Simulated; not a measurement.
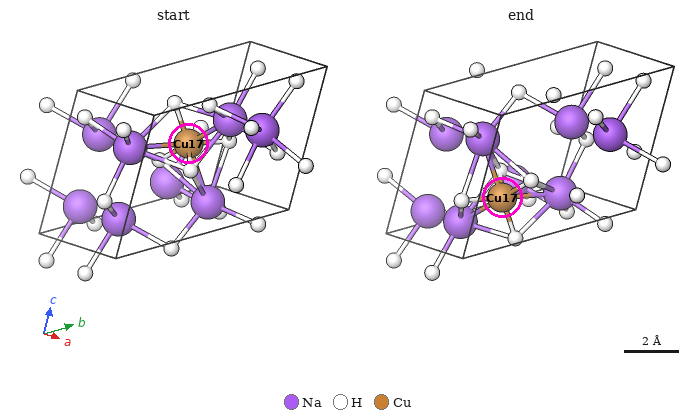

The two relaxed end points of a path for a defect cell of composition Na8CuH8 (17 atoms in the cell). A ball-and-stick model of the reduced simulation cell (origin moved), seen slightly off an axis. The moving atom is ringed, with any periodic copies. Lengths and directions refer to the drawn axes. Bonds to atoms that aren't drawn are left out.

Theory: DFT PBE, scalar-relativistic, plane waves, PAW.

Input file:
```yaml
crystal:
  lattice:
    - [0.0, 4.8309073878, -4.8309073878]
    - [4.8309073878, 4.8309073878, 0.0]
    - [4.8309073878, 0.0, -4.8309073878]
  atoms:
    - { symbol: Na, position: [0.4409090866, 0.5169749103, 0.018443548] }
    - { symbol: Na, position: [0.4984636849, -0.002391222, 0.0011717325] }
    - { symbol: Na, position: [1.0193749964, 0.5187354069, 0.017185362] }
    - { symbol: Na, position: [1.0171782867, -0.0585854427, 0.0182226085] }
    - { symbol: Na, position: [0.4980463318, 0.5012266034, 0.4975719749] }
    - { symbol: Na, position: [0.4984754379, -0.0021973799, 0.4973973817] }
    - { symbol: Na, position: [1.0186775908, 0.5182846789, 0.4412888699] }
    - { symbol: Na, position: [1.0017928735, -0.0026343938, 0.497729092] }
    - { symbol: H, position: [0.2498907059, 0.7497953266, 0.247251113] }
    - { symbol: H, position: [0.2476968756, 0.2478642502, 0.2501450542] }
    - { symbol: H, position: [0.748469497, 0.7474831587, 0.2498549458] }
    - { symbol: H, position: [0.7726687291, 0.2730936812, 0.1749468496] }
    - { symbol: H, position: [0.2501092941, 0.7502046734, 0.747845924] }
    - { symbol: H, position: [0.1744704382, 0.2759113068, 0.7729879512] }
    - { symbol: H, position: [0.7754261237, 0.6750950986, 0.7729451093] }
    - { symbol: H, position: [0.7728272416, 0.2731764761, 0.7758191757] }
    - { symbol: Cu, position: [0.8737582987, 0.3744950469, 0.8743506128] }
basis:
  ecutwfc: 420
  xc_grid: 2
kpoints:
  mp_grid: { grid: [2, 2, 2], shift: [0.0, 0.0, 0.0] }
hamiltonian:
  xc: pbe
scf:
  occupations: { method: gaussian, width: 0.02 }
output:
  forces: true
neb:
  images: 5
  f_tol: 0.05
  max_iterations: 70
  order_check: false
  final_atoms:
    - { symbol: Na, position: [0.4972441954, 0.5015363151, 0.002391222] }
    - { symbol: Na, position: [0.4968875716, -0.0017928735, 0.0026343938] }
    - { symbol: Na, position: [0.9936754397, 0.5015245621, 0.0021973799] }
    - { symbol: Na, position: [0.9768154525, -0.0171782867, 0.0585854427] }
    - { symbol: Na, position: [0.4968449101, 0.5019536682, 0.4987733966] }
    - { symbol: Na, position: [0.5552957654, -0.0193749964, 0.4812645931] }
    - { symbol: Na, position: [0.9763275449, 0.5590909134, 0.4830250897] }
    - { symbol: Na, position: [0.9782511395, -0.0186775908, 0.4817153211] }
    - { symbol: H, position: [0.2469371455, 0.7501092941, 0.2502046734] }
    - { symbol: H, position: [0.2234663316, 0.2245738763, 0.3249049014] }
    - { symbol: H, position: [0.7481598915, 0.7498907059, 0.2497953266] }
    - { symbol: H, position: [0.7458076016, 0.251530503, 0.2525168413] }
    - { symbol: H, position: [0.2233696962, 0.8255295618, 0.7240886932] }
    - { symbol: H, position: [0.2207092599, 0.2273312709, 0.7269063188] }
    - { symbol: H, position: [0.74570618, 0.7523031244, 0.7521357498] }
    - { symbol: H, position: [0.8218228933, 0.2271727584, 0.7268235239] }
    - { symbol: Cu, position: [1.1226039584, 0.1262417013, 0.6255049531] }
```

Run as
```bash
dft run input.yaml --threads 4 --pin off --max-ram 8192MiB --backend cpu --events-out ev --progress --plain --runs-dir out
```

### What barrier does the band find between them, and by what path?

The two ends have the same energy, and the highest point, image 3, lies 0.60 eV above the start. The Cu atom travels furthest, 2.40 Å from end to end, along [1 −1 −1], on a straight line. At the highest image its nearest neighbour (H) is 1.59 Å away, against 1.68 Å at the start, and the surrounding atoms stand up to 0.30 Å off the mean of their end positions. The band converged in 6 iterations. The largest component of the band force went from 2.8 to 0.026 eV/Å. The climbing image converged on the top of the path. Its curvatures weren't checked.

Energies of the converged images:

```tsv
image	path (Å)	E (eV)
0	0.00	0.000
1	0.60	0.157
2	1.20	0.497
3	1.80	0.604
4	2.40	0.496
5	3.00	0.155
6	3.60	0.000
```

The geometry at the top of the path:

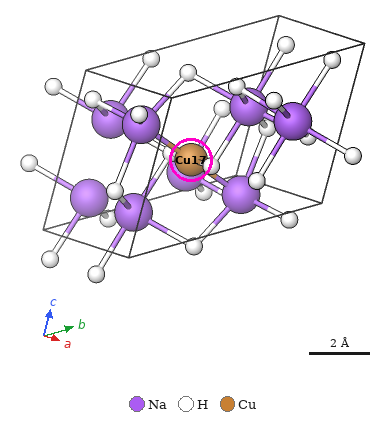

Limits of the set-up: the k-point mesh is coarse for a cell with partly filled bands; the periodic images lie only 6.8 Å apart, so the values are limited by the cell's size.

Cost: the PBE path search behind this (17 atoms in its input) took 74 s of wall time on 4 threads of Arm Neoverse V1, with a peak memory of 1.2 GiB. The host was shared with other jobs. The program was a development build.
